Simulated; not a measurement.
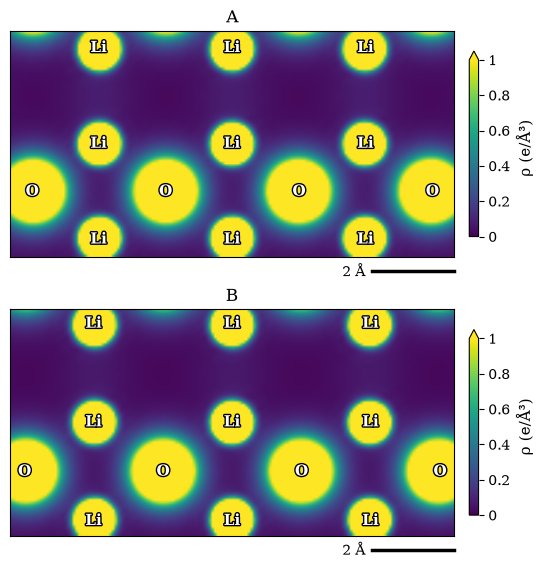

Li$_{2}$O. The valence charge density (pseudo) of two cells that differ in size and shape, on the (011̄) plane of each (indices in the axes of the calculation cell), at one length scale and on one colour scale: B has 8.8 Å³ an atom and A 8.0.

Space group I4/mmm.

Method: DFT r2SCAN, scalar-relativistic, plane waves, PAW.

The larger cell:

```
CELL_PARAMETERS angstrom
0.00000 2.37879 2.34414
2.37879 0.00000 2.34414
2.37879 2.37879 0.00000
ATOMIC_POSITIONS crystal
Li 0.25000 0.25000 0.25000
Li 0.75000 0.75000 0.75000
O 0.00000 0.00000 0.00000
```

The smaller cell: a = 3.218 Å, b = 3.218 Å, c = 3.266 Å, α = 59.50°, β = 59.50°, γ = 61.00°.

**What does the compression do to the bonding and the properties?**

From the larger cell to the smaller, the shortest Li–O contact goes from 2.05 to 1.98 Å, and the density at its midpoint from 0.33 to 0.38 e/Å³; the pressure goes from −7 to 0.0 GPa; the Kohn–Sham gap goes from 5.4 eV to 5.6 eV.

Cost: of two timed runs behind this (r2SCAN single point; inputs of 3 atoms), the shorter needed 2.6 s of wall time and the longer 3 s, on one thread of Arm Neoverse V1. The hosts were shared with other jobs. The program was a development build.
